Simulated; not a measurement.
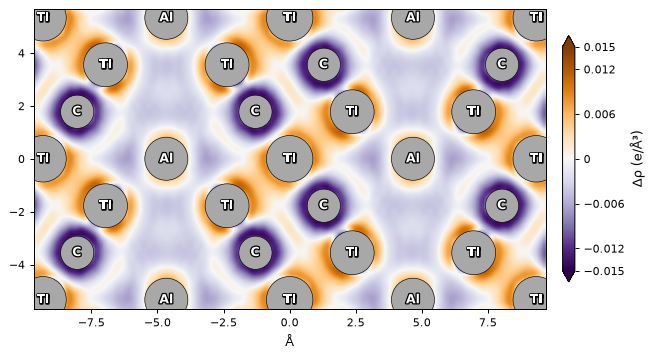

Ti3AlC2. Difference of the valence pseudo-densities of two functionals at the same geometry, on the (110) plane of the calculation cell: one of PBE and r2SCAN less the other.

Both computed with an electronic-structure code (plane waves, PAW), on the same k-point mesh. Grey discs cover the atomic cores.

```xyz
12
Lattice="3.0789 0.0000 0.0000 -1.5395 2.6664 0.0000 0.0000 0.0000 18.6588" Properties=species:S:1:pos:R:3 pbc="T T T"
Ti    0.0000    0.0000    0.0000
Ti    0.0000    0.0000    9.3294
Ti    0.0000    1.7776    2.3667
Ti    1.5395    0.8888   11.6961
Ti    0.0000    1.7776    6.9627
Ti    1.5395    0.8888   16.2921
Al    0.0000    0.0000    4.6647
Al    0.0000    0.0000   13.9941
C     0.0000    1.7776   10.6228
C     1.5395    0.8888    1.2934
C     0.0000    1.7776   17.3654
C     1.5395    0.8888    8.0360
```

**Which was subtracted from which, and what does the map show?**

It is PBE less r2SCAN. Against r2SCAN, PBE gives less density around C (−0.013 e/Å³ on average at 0.8 Å from the nucleus), less density in the space between the atoms (−0.003 e/Å³ on average) and a change of −0.006 e/Å³ at the midpoint of Ti–C.

Wall-clock times with 12 atoms in the input: PBE single point, 27 s; r2SCAN single point, 46 s. They ran on 4 threads of Arm Neoverse V2. This isn't a like-for-like benchmark. The hosts were shared, so the times are rough. The program was a development build.
